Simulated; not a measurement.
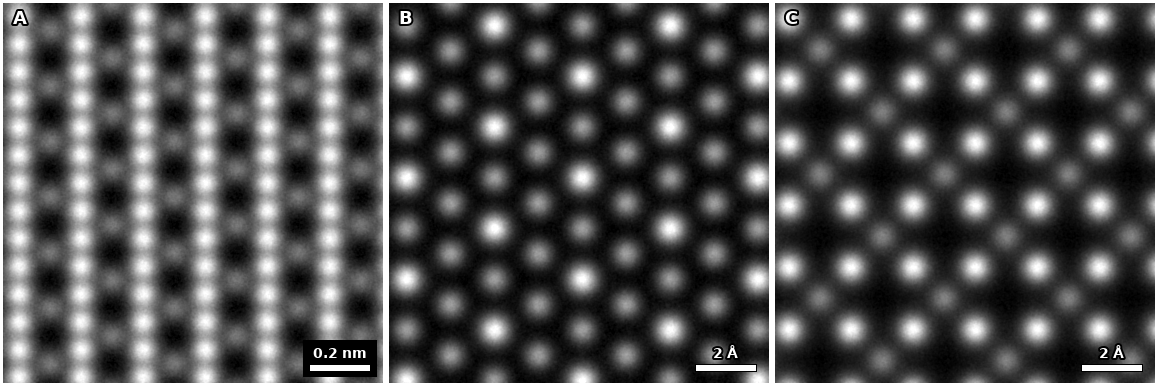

Three views of Cu2O (Pn-3m, No. 224) along different zone axes. Simulated as the projected potential of neutral atoms (B = 0.8 Å²) blurred by a 0.50 Å probe, the thin-sample limit of integrated differential phase contrast. The display is stretched by a gamma of 0.8; percentages refer to the linear signal. Shot noise was added. Atomic positions: the input geometry of an electronic-structure calculation (not necessarily at equilibrium).

```cif
data_structure
_symmetry_space_group_name_H-M 'Pn-3m:1'
_symmetry_Int_Tables_number 224
_cell_length_a 4.2520
_cell_length_b 4.2520
_cell_length_c 4.2520
_cell_angle_alpha 90.000
_cell_angle_beta 90.000
_cell_angle_gamma 90.000
_cell_volume 76.87
loop_
_atom_site_label
_atom_site_type_symbol
_atom_site_symmetry_multiplicity
_atom_site_Wyckoff_symbol
_atom_site_fract_x
_atom_site_fract_y
_atom_site_fract_z
_atom_site_occupancy
O1 O 2 a 0.00000 0.00000 0.00000 1
Cu1 Cu 4 b 0.25000 0.25000 0.25000 1
```

> Match the panels to the zone axes [001], [111] and [210].

A is [210]: projected cell 1.90 × 2.33 Å, 114°, plane group c2mm. B is [111]: projected cell 3.47 × 3.47 Å, 120°, plane group p6mm. C is [001]: projected cell 3.01 × 3.01 Å, 90°, plane group p4mm.

Cost: the run behind this (6 atoms in its input) took 5.5 s on 2 threads (processor not recorded). The program was a development build.
